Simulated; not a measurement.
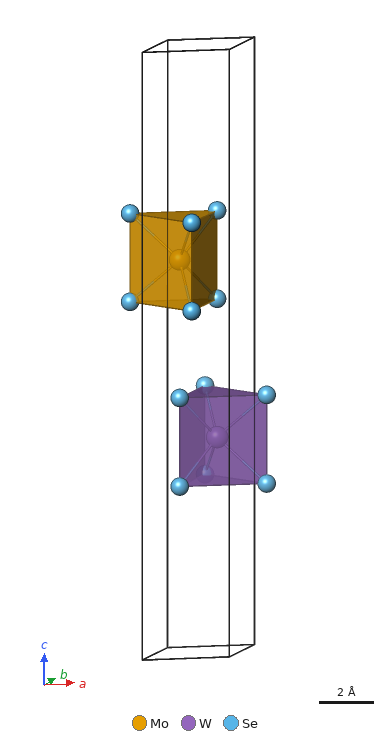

The structure above is drawn in polyhedral style and viewed from the side at a slight tilt. Thin lines show the simulation cell, with boundary atoms drawn in all their periodic places. Some neighbours outside the box are added.

MoWSe$_{4}$, a = 3.32 Å, b = 3.32 Å, c = 22.76 Å, α = 89.99°, β = 89.99°, γ = 60.00°.

Setup: DFT r2SCAN, scalar-relativistic, plane waves, PAW; a 500 eV plane-wave basis, k-point mesh 10×10×2, Gaussian smearing of 0.02 eV, no spin polarisation.

Metal or not?

A semiconductor at this level, with a gap of 1.44 eV on the k-mesh (the true edges may lie between mesh points, so the gap can be somewhat smaller).

Starting structure: a structure listed in the Materials Project. Relaxation method: DFT r2SCAN, scalar-relativistic, plane waves, PAW.

Run time: the r2SCAN cell relaxation behind this (6 atoms in its input) took 14 min on one thread of Arm Neoverse V1. The host was shared, so the time is rough. The program was a development build.
